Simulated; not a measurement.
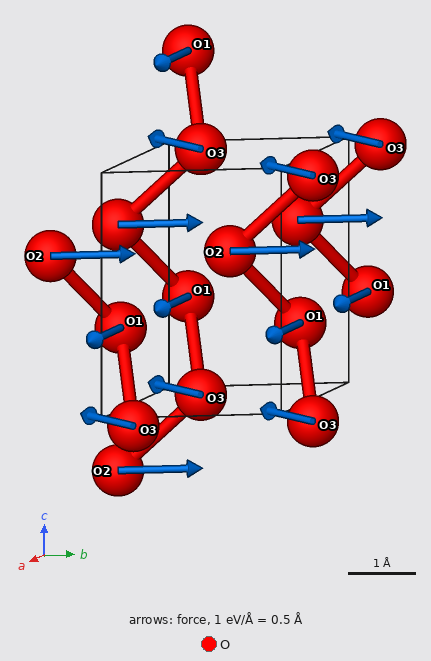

Starting geometry of a crystal of O (a generated structure, set up in P3_121) (coarse preliminary run) with the computed forces as blue arrows. A ball-and-stick model of the cell of the calculation, seen slightly off an axis.

Case: Te → O on all its sites, cell and atoms relaxed.

Computed with an electronic-structure code, DFT PBEsol, scalar-relativistic, plane waves, PAW.

The input:
```yaml
crystal:
  lattice:
    - [2.7093401745, 0.0, 0.0]
    - [-1.3546700873, 2.3463574186, 0.0]
    - [0.0, 0.0, 3.7336103452]
  atoms:
    - { symbol: O, position: [0.7159739523, 0.0, 0.3333333333] }
    - { symbol: O, position: [0.0, 0.7159739523, 0.6666666667] }
    - { symbol: O, position: [0.2840260477, 0.2840260477, 0.0] }
basis:
  ecutwfc: 420
kpoints:
  mp_grid: { grid: [12, 12, 6] }
hamiltonian:
  xc: pbesol
scf:
  occupations: { method: gaussian, width: 0.1 }
output:
  forces: true
  stress: true
  eigenvalues: true
relax:
  adjacent_minimum: "off"
  f_tol: 0.05
  max_steps: 60
  cell: { stress_tol: 0.5 }
```

Launched with:
```bash
dft run input.yaml --threads 1 --pin off --max-ram 2560MiB --backend cpu --events-out ev --progress --plain --runs-dir out
```

### Is this structure relaxed? If not, where do the atoms go?

It isn't relaxed: the largest force vector, on O atoms, is 2.59 eV/Å. The atoms end up moving mostly along the starting forces (cosine between the two patterns 1.00). The largest moves relative to the cell, 0.57 Å, are those of O1, O2 and O3. O1 goes along +a. Cell: a = b 2.709 → 4.025 Å (+48.6 %), c 3.734 → 3.056 Å (−18.2 %). Volume +80.6 %. Among the contacts that change: O1–O2 1.824 → 1.421 Å. The space group stays P3_121 (No. 152). The energy falls by 1235 meV per atom in 22 accepted moves (28 points after the start). The largest force component goes from 2.6 to 0.0053 eV/Å. The pressure goes from −10.22 to 0.18 GPa. At 6 points the geometry stayed and the basis and grid were re-selected for the new cell (energy shift of 91.5 meV per atom at most each time). Cost: 110 s on 1 thread of Intel(R) Xeon(R) Platinum 8259CL CPU @ 2.50GHz (Skylake/Cascade Lake), with other jobs on the host, peak memory 0.41 GiB.
